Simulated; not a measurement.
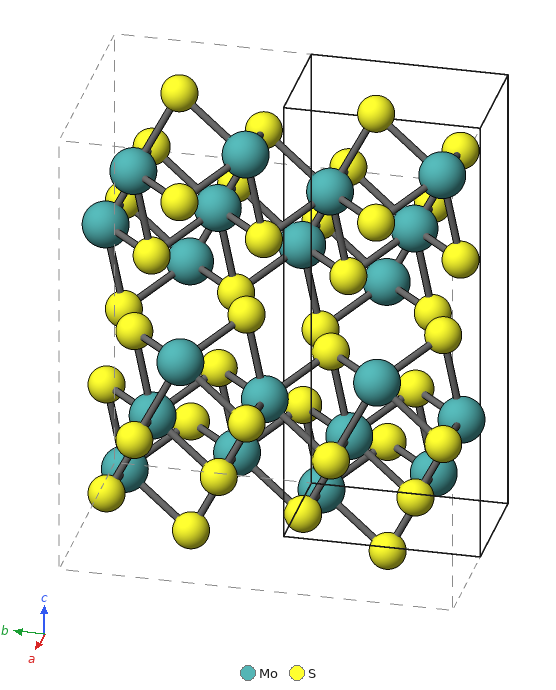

An orthographic ball-and-stick view of the structure, from a general direction. Shown are 2×2×1 repeats of the conventional unit cell, one of them outlined in solid lines.

MoS2, space group Cmcm (No. 63), a = 3.17 Å, b = 5.24 Å, c = 12.44 Å, α = 90.00°, β = 90.00°, γ = 90.00°.

All computed values are from the program, DFT, HSE06, plane waves, PAW. Settings: 420 eV cutoff, k-points about 0.40 Å⁻¹ apart, no spin polarisation.

Question: Classify it as metallic or gapped, with the value.

Answer: A semiconductor at this level, with a gap of 1.54 eV, indirect; the smallest direct gap is 2.41 eV.

Question: What pressure does the calculation give for this cell?

Answer: The computed pressure is 2.9 GPa (compressed: it would expand). The stress isn't hydrostatic: its largest component is 9.8 GPa in size.

Starting structure: a structure listed in the Materials Project. The cell was then strained or its atoms displaced on purpose. It was the input of a calculation with the program.

Cost: the HSE06 single point behind this (6 atoms in its input) took 68 s (wall time) on 4 threads of Arm Neoverse V1, with a peak memory of 2.2 GiB. The host was shared with other jobs. The program was a development build.
